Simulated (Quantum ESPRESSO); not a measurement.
# A series of single points on YN

System: YN (2 atoms in the cell).
Method: Kohn-Sham DFT of a periodic cell, PBE, SSSP 1.3 efficiency PBE, no spin polarisation (Quantum ESPRESSO 7.5).

The 7 runs differ only in the geometry, by an even scaling of the cell at fixed fractional positions. The structure derives from an entry of the Crystallography Open Database.

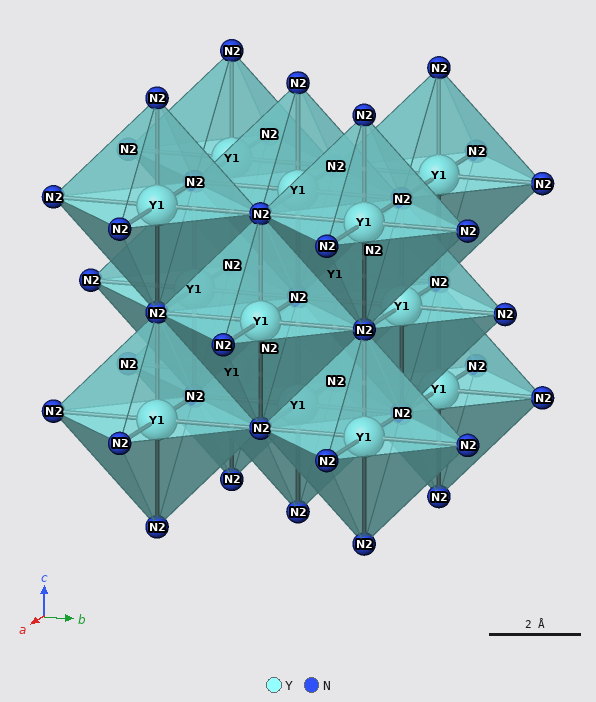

Figure 1. The structure of run 4 (polyhedral view of the cell 4 times as large as that of the calculation, set on its symmetry axes, seen slightly off an axis; polyhedra are completed across the faces of the cell; atoms are numbered from 1 in the order of the input).

### Input of run 4
```
&CONTROL
  calculation = 'scf'
  prefix = 'pwscf'
  outdir = './tmp'
  pseudo_dir = './pseudo'
  tprnfor = .true.
  tstress = .true.
  disk_io = 'nowf'
/
&SYSTEM
  ibrav = 0
  nat = 2
  ntyp = 2
  ecutwfc = 60
  ecutrho = 480
  nbnd = 14
  occupations = 'smearing'
  smearing = 'fd'
  degauss = 0.00367493
/
&ELECTRONS
  conv_thr = 4d-10
  electron_maxstep = 120
  mixing_beta = 0.5
/
ATOMIC_SPECIES
Y     88.9058 Y_pbe_v1.uspp.F.UPF
N     14.0070 N.pbe-n-radius_5.UPF
CELL_PARAMETERS angstrom
   0.0000000000    2.4385000000    2.4385000000
   2.4385000000    0.0000000000    2.4385000000
   2.4385000000    2.4385000000    0.0000000000
ATOMIC_POSITIONS crystal
Y      0.0000000000    0.0000000000    0.0000000000
N      0.5000000000    0.5000000000    0.5000000000
K_POINTS automatic
9 9 9 0 0 0
```

Command:
```bash
OMP_NUM_THREADS=1 pw.x -in pw.in > pw.out
```

Run 6 differs from it as follows:
```diff
-   0.0000000000    2.4385000000    2.4385000000
-   2.4385000000    0.0000000000    2.4385000000
-   2.4385000000    2.4385000000    0.0000000000
+   0.0000000000    2.4705892062    2.4705892062
+   2.4705892062    0.0000000000    2.4705892062
+   2.4705892062    2.4705892062    0.0000000000
```

### Results, with one run withheld

| run | volume per atom (Å³) | free energy per atom, from the lowest run given (meV) | pressure (GPa) | gap on the mesh (eV) |
| --- | --- | --- | --- | --- |
| 1 | 13.630 | 48.30 | 14.64 | 0.13 |
| 2 | 13.920 | 25.54 | 10.23 | 0.17 |
| 3 | 14.210 | 10.39 | 6.24 | 0.21 |
| 4 | 14.500 | 2.09 | 2.64 | 0.24 |
| 5 | 14.790 | 0.00 | −0.60 | 0.27 |
| 6 | 15.080 | ? | ? | ? |
| 7 | 15.370 | 12.02 | −6.18 | 0.33 |

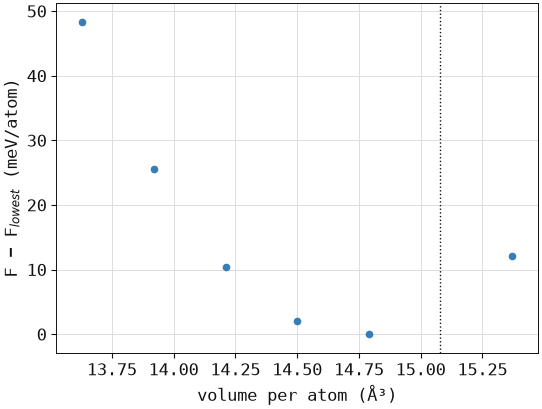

Figure 2. Free energy per atom of the runs given; the dotted line marks run 6.

Estimate the energy of run 6 from the others.

A cubic polynomial in V^(−2/3) (the Birch–Murnaghan form), fitted to the 6 runs given, misses them by at most 0.01 meV per atom. With x = V^(−2/3) − 0.16907 Å⁻², it reads F = 4.616 + 3344.7 x + 5.9914e+05 x² + 3.4772e+05 x³ (meV per atom). At run 6 it gives 3.48 meV per atom, and the run itself gives 3.49. The slope of the fit gives a pressure −dF/dV of −3.37 GPa there, and the run prints −3.53 GPa. The two needn't agree exactly: the fit is approximate, and the printed stress carries an error of its own. The fit has its minimum at 14.749 Å³ per atom, where V d²F/dV² gives 159 GPa: the bulk modulus at this level, since symmetry fixes the shape and the positions. The gap on the mesh goes, without turning, from 0.13 eV in run 1 to 0.33 eV in run 7; run 6 has 0.31 eV. These are gaps of this functional on this mesh, which can miss the band edges; they aren't the measured gap.

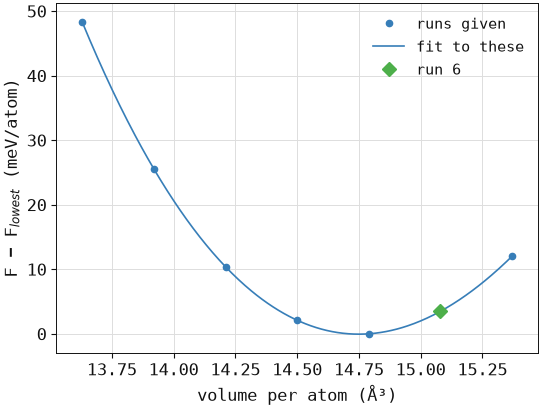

Figure 3. The fit and the withheld run.

### Some lines of the output (run 6)
```
[...]
     total energy              =    -107.80570440 Ry
     total energy              =    -107.94026818 Ry
     total energy              =    -107.94191643 Ry
     total energy              =    -107.94213658 Ry
     total energy              =    -107.94218640 Ry
     total energy              =    -107.94219171 Ry
     total energy              =    -107.94219155 Ry
     total energy              =    -107.94219173 Ry
     total energy              =    -107.94219174 Ry
     the Fermi energy is    11.8878 ev
!    total energy              =    -107.94219174 Ry
     The total energy is F=E-TS. E is the sum of the following terms:
     Computing stress (Cartesian axis) and pressure
          total   stress  (Ry/bohr**3)                   (kbar)     P=      -35.33
```

Notes on the run: negative rho.

Time and hardware: 7 timed runs behind this (PBE single point; inputs of 2 atoms) needed 20 to 36 s of wall time each (median 35 s), on one thread of Arm Neoverse N1. The hosts were shared, so the times are rough.
